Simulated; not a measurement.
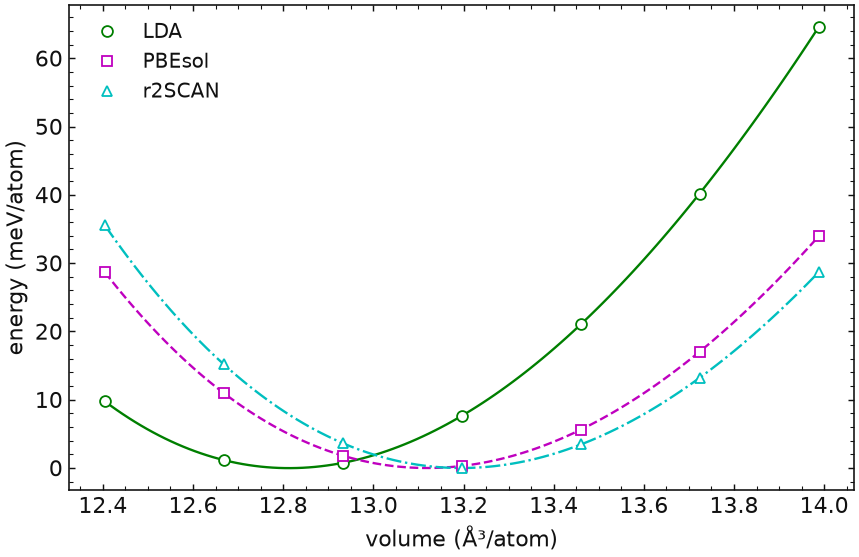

**Figure.** Energy against volume, with one curve for each functional, for AlRh (space group Pm-3m).

Settings that differ: LDA: density cutoff 1680 eV, wave cutoff 420 eV; PBEsol: density cutoff 1680 eV, wave cutoff 420 eV; r2SCAN: density cutoff 2000 eV, wave cutoff 500 eV.

The fitted equilibrium volumes, smallest first, are LDA 12.813, PBEsol 13.119, r2SCAN 13.195 Å³/atom. The fitted bulk moduli, smallest first, are PBEsol 212.8, r2SCAN 214.7, LDA 226.2 GPa.

Calculation: plane-wave DFT, no spin polarisation; energies at scaled volumes of the given cell, shape and fractions fixed, counted from the fit's minimum, third-order Birch-Murnaghan fit. All runs: no spin polarisation.

```
       setting        value
        k mesh        9×9×9
   occupations  Fermi–Dirac
smearing width      0.05 eV
    potentials   built-in PAW
```

Caveats: a known weakness of the program can leave such a cell on a higher state (PBEsol).

Timing: 24 timed runs behind this (inputs of 2 atoms) took 0.98 to 19 s of wall time each (median 1.5 s), on one thread of Intel Xeon at 2.3 GHz. The hosts were shared, and the program was a development build.
